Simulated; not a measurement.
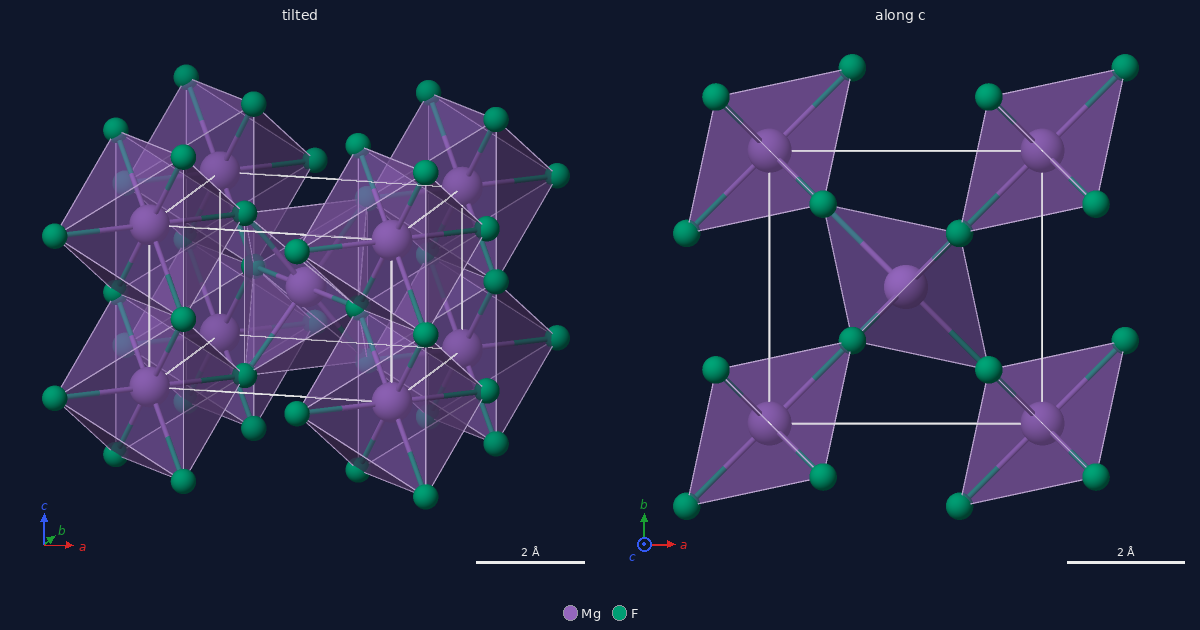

Polyhedral representation of a periodic structure, projected slightly off an axis and along the c axis. The wireframe shows the conventional unit cell. A few atoms beyond the faces are included.

MgF₂, space group P4_2/mnm (No. 136), a = 4.70 Å, b = 4.70 Å, c = 3.09 Å, α = 90.00°, β = 90.00°, γ = 90.00°.

Results below were computed with an electronic-structure code, DFT r2SCAN, scalar-relativistic, plane waves, PAW; the settings were a basis cut at 500 eV, a 6×6×8 k-point grid, Gaussian smearing of 0.02 eV, no spin polarisation.

Question: Classify it as metallic or gapped, with the value.

Answer: An insulator at this level, with a gap of 7.74 eV, direct.

The structure was taken from a structure as deposited in the Crystallography Open Database. Earlier steps of the study may have refined or changed the cell and positions. It was run through an electronic-structure code as a DFT input.

The run behind this (6 atoms in its input, 2 SCF iterations) took 9.7 s of wall time on 2 threads of Arm Neoverse V1, with a peak memory of 0.46 GiB. The host was shared, so the time is rough. The program was a development build.
